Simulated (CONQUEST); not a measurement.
Density-of-states run, with input and output: SrTl

System: SrTl (2 atoms in the cell).
Method: Kohn-Sham DFT of a periodic cell, LDA, PseudoDojo NC LDA, no spin polarisation (CONQUEST 1.3).

The structure derives from an entry of the Crystallography Open Database. It belongs to a series of runs on one base structure; here: atoms moved at random by about 0.02 A.

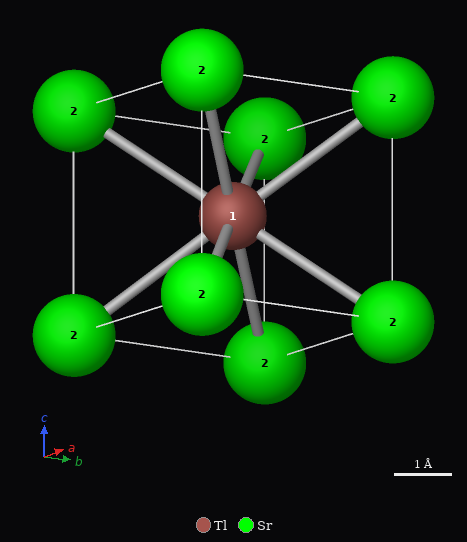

Fig. 1: The structure as given in the input (ball-and-stick view of the cell of the calculation, seen at an oblique angle; atoms are numbered from 1 in the order of the input). Near neighbours in the crystal (not all of them lie inside the picture): Tl has 8 Sr at 3.48 to 3.51 Å; Sr has 8 Tl at 3.48 to 3.51 Å.

## The input
```
IO.Title SrTl
IO.Coordinates coords.dat
IO.FractionalAtomicCoords F
IO.Iprint 2
IO.Iprint_init 1
General.NumberOfSpecies 2
General.PseudopotentialType hamann
AtomMove.TypeOfRun static
AtomMove.FullStress T
Grid.GridCutoff 120
DM.SolutionMethod diagon
Diag.MPMesh T
Diag.GammaCentred T
Diag.MPMeshX 6
Diag.MPMeshY 6
Diag.MPMeshZ 6
Diag.kT 0.00367493
minE.SCTolerance 1e-6
Diag.SmearingType 1
Diag.MPOrder 1
SC.MaxIters 100
IO.AtomChargeOutput T
IO.writeDOS T
IO.write_proj_DOS T
IO.DumpChargeDensity T
IO.DumpTotPot T
%block ChemicalSpeciesLabel
1 204.380 Tl
2 87.620 Sr
%endblock
```

Machine: 1 thread of Intel Xeon (Emerald Rapids), 16 GiB of memory available, shared host.

Launch command:
```bash
Conquest, then PostProcessCQ with the Process lines added to Conquest_input
```

## Output
```
Simulation cell dimensions:     7.6194 a0 x     7.6194 a0 x     7.6194 a0

      Atomic coordinates (a0)
         Atom         X         Y         Z  Species
            1    3.8140    3.7994    3.7908        1
            2    0.0077    0.0177    7.5847        2

         Monkhorst-Pack mesh:   6 x   6 x   6 gamma-centred
        This calculation includes non-local pseudopotentials,
         with a maximum core radius of     10.09830799

    Job title: SrTl
    Job to be run: static calculation

    Ground state search:
      Support functions represented with PAO basis
      1:1 PAO to SF mapping
      Non-spin-polarised electrons
      Solving for the K matrix using diagonalisation
      Using order  1 Methfessel-Paxton smearing

    Integration grid size:     40 x   40 x   40

    Integration grid spacing:  0.190 a0 x 0.190 a0 x 0.190 a0

    Number of species:  2
    --------------------------------------------------------
    |   #  mass (au)  Charge (e)  SF Rad (a0)  NSF  Label  |
    --------------------------------------------------------
    |   1    204.380      13.000        8.572   18  Tl     |
    |   2     87.620      10.000       10.477   14  Sr     |
    --------------------------------------------------------
          SCF tolerance:                 0.00000100
          SCF iterations:               100

    LibXC version:  6. 2. 2
    Using the LDA functional Slater exchange
    Using the LDA functional Perdew & Wang

           radial cut-off to be used is taken to be max PAO cut-off radius for this species:    8.200697

           greatest ang. mom. for making density from PAOs:  2

           radial cut-off to be used is taken to be max PAO cut-off radius for this species:   10.098308

           greatest ang. mom. for making density from PAOs:  2
    Minimum blocs/proc is     1000. Maximum blocs/proc is     1000
    set_atom_dens: In set_atomic_density, electrons :      23.000000000000
 matrix_size & matrix_size_padH =           32          32

    Screened ion int: energy:     -69.066803726870 Ha

    new_SC_potl: Starting.  Tolerance:  0.10000E-05

    PulayMixSC: Starting Pulay mixing, A_up =  0.500 A_dn =  0.500
    PulayMixSC: Spin non-polarised calculation.
          Harris-Foulkes Energy            :       -94.975691442756755 Ha
          GroundState Energy (kT --> 0)    :       -94.975732238702207 Ha
          Free Energy (E-TS)               :       -94.975752636674926 Ha
          DFT Total Energy                 :       -94.960386672072161 Ha
          Total number of electrons        :        23.000000000000178
    PulayMixSC: Pulay iteration     1 residual:              0.25052E-02
          Harris-Foulkes Energy            :       -94.967784020277506 Ha
          GroundState Energy (kT --> 0)    :       -94.967808969470937 Ha
          Free Energy (E-TS)               :       -94.967821444067653 Ha
          DFT Total Energy                 :       -94.967499174596995 Ha
          Total number of electrons        :        23.000036508285469
    PulayMixSC: Pulay iteration     2 residual:              0.47971E-03
          Harris-Foulkes Energy            :       -94.967602703060962 Ha
          GroundState Energy (kT --> 0)    :       -94.967629929741022 Ha
          Free Energy (E-TS)               :       -94.967643543081067 Ha
          DFT Total Energy                 :       -94.967600024846803 Ha
          Total number of electrons        :        23.000054343775513
    PulayMixSC: Pulay iteration     3 residual:              0.17771E-03
          Harris-Foulkes Energy            :       -94.967602218814562 Ha
          GroundState Energy (kT --> 0)    :       -94.967630113525288 Ha
          Free Energy (E-TS)               :       -94.967644060880659 Ha
          DFT Total Energy                 :       -94.967601776444823 Ha
          Total number of electrons        :        23.000066276355021
    PulayMixSC: Pulay iteration     4 residual:              0.42168E-04
          Harris-Foulkes Energy            :       -94.967602205749131 Ha
          GroundState Energy (kT --> 0)    :       -94.967629986940011 Ha
          Free Energy (E-TS)               :       -94.967643877535437 Ha
          DFT Total Energy                 :       -94.967602195753756 Ha
          Total number of electrons        :        23.000069798222356
    PulayMixSC: Pulay iteration     5 residual:              0.29869E-05
          Harris-Foulkes Energy            :       -94.967601895813601 Ha
          GroundState Energy (kT --> 0)    :       -94.967629674878353 Ha
          Free Energy (E-TS)               :       -94.967643564410736 Ha
          DFT Total Energy                 :       -94.967601895068981 Ha
          Total number of electrons        :        23.000069765056221
    PulayMixSC: Pulay iteration     6 residual:              0.45744E-06
    PulayMixSC: Reached SCF tolerance of  0.45744E-06 after      6 iterations
      | Number of electrons      =        23.000070
      |* band energy as 2Tr[K.H] =       -15.696695684976543 Ha
      |  screened ion-ion energy =       -69.066803726870361 Ha
      |  Ha correction           =         0.516530046673358 Ha
      |  XC correction           =       -10.720636186817774 Ha
      | GS Energy with kT -> 0   =       -94.967629674878353 Ha
      | Free Energy as E-TS      =       -94.967643564410736 Ha
      |* Harris-Foulkes energy   =       -94.967601895813601 Ha
      |* DFT total energy        =       -94.967601895068981 Ha
      |  estimated accuracy      =        -0.000000000744620 Ha
    get_E_and_F: Change in energy during last step of electronic optimisation:  0.30994E-06

    BIBLIOGRAPHY: Please consider citing the following references in the conquest.bib file

    CONQUEST:         Bowler2002pt, Miyazaki2004, Nakata2020
    Basis:            Bowler2019
    DM:               Bowler:2006xr
    Pseudopotentials: Hamann2013, Bowler2019
    XC references from LibXC:
      P. A. M. Dirac.,  Math. Proc. Cambridge Philos. Soc. 26, 376 (1930)
```

## File coords.dat
```
    7.6193757345     0.0000000000     0.0000000000
    0.0000000000     7.6193757345     0.0000000000
    0.0000000000     0.0000000000     7.6193757345
2
  3.8140004339   3.7994169488   3.7907613379 1 T T T
  0.0076650920   0.0176769517   7.5846770974 2 T T T
```

## File PostProcessCQ.log
```
CONQUEST charge density conversion and STM image simulation

D. R. Bowler (UCL) and A. Nakata (NIMS)

  Creating projected density of states (pDOS); also generating DOS

  Calculating density of states (DOS)
    Reading k-points from eigenvalues file, not setting from input file
    Fermi level:     -0.18702 Ha   (=    -5.089 eV)
  Reading bands between   -0.100E+13Ha and    0.100E+13Ha
  Bands     1 to    32 were written out by CONQUEST
  DOS lower limit set by user:     -0.98700 Ha
  DOS upper limit set by user:      0.31300 Ha
  Sigma set by user:     0.003000 Ha
  Dividing DOS into   501 bins of width     0.002648 Ha
 iDOS_low is   0.99999999980000198
  DOS between      -0.999 Ha and Ef integrates to       21.000 electrons
  DOS between      -0.999 Ha and       0.325 Ha integrates to       42.978 electrons

  Calculating projected density of states (DOS)
    Resolving in l
    Producing pDOS for all atoms in cell
  Opening block file: hilbert_make_blk.dat
  Original run on        1 processors
  Results of integrating pDOS between      -0.999 and       0.325 Ha (electrons per atom).
       Atom       Total        l=0        l=1        l=2
          1      13.561      1.650      1.870     10.041
          2       7.439      0.110      6.352      0.977
  Integrated pDOS:      21.000 electrons
```

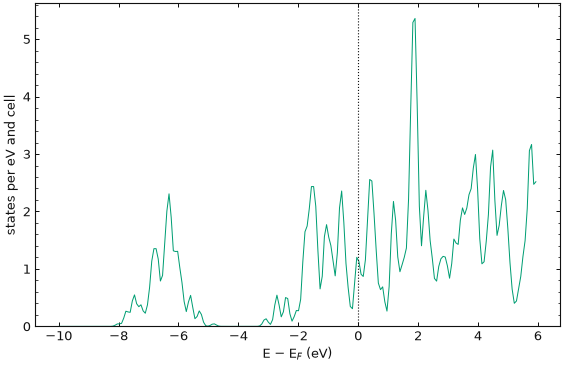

Fig. 2: Density of states from the levels on the mesh of the run, whose fine structure reflects that mesh, with energies from the Fermi level of the run. At the top of the window the curve may fall because the computed bands end.

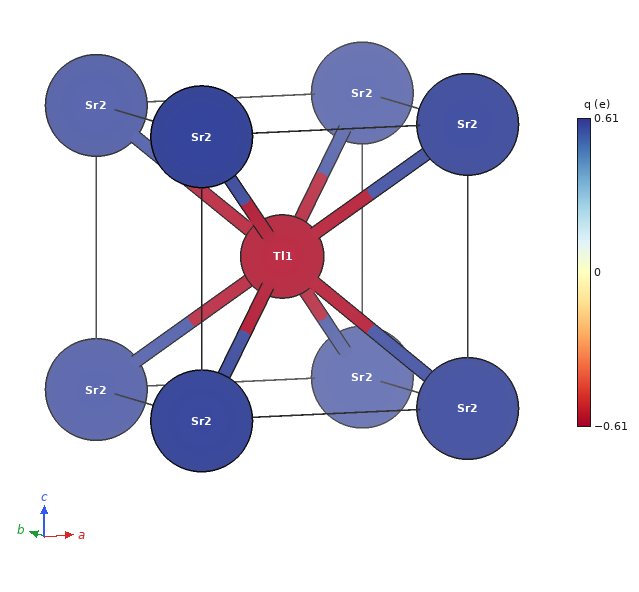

Fig. 3: Mulliken charges, as the colour of each atom (ball-and-stick view of the cell of the calculation, seen slightly off an axis; atoms are numbered from 1 in the order of the input). By element: Tl −0.58 and Sr +0.58 e.

## Summary

- outcome: converged
- space group (tolerance 0.01 Å): Pm (6)
- electrons treated: 23
- free energy: −2584.2012 eV
- Fermi energy of the self-consistent step: −5.089 eV
- gap on the k-point mesh: none (metallic)
- wall time: 26 s
- peak memory: 0.52 GiB

## Notes

Spin–orbit coupling is left out, which matters for Tl.
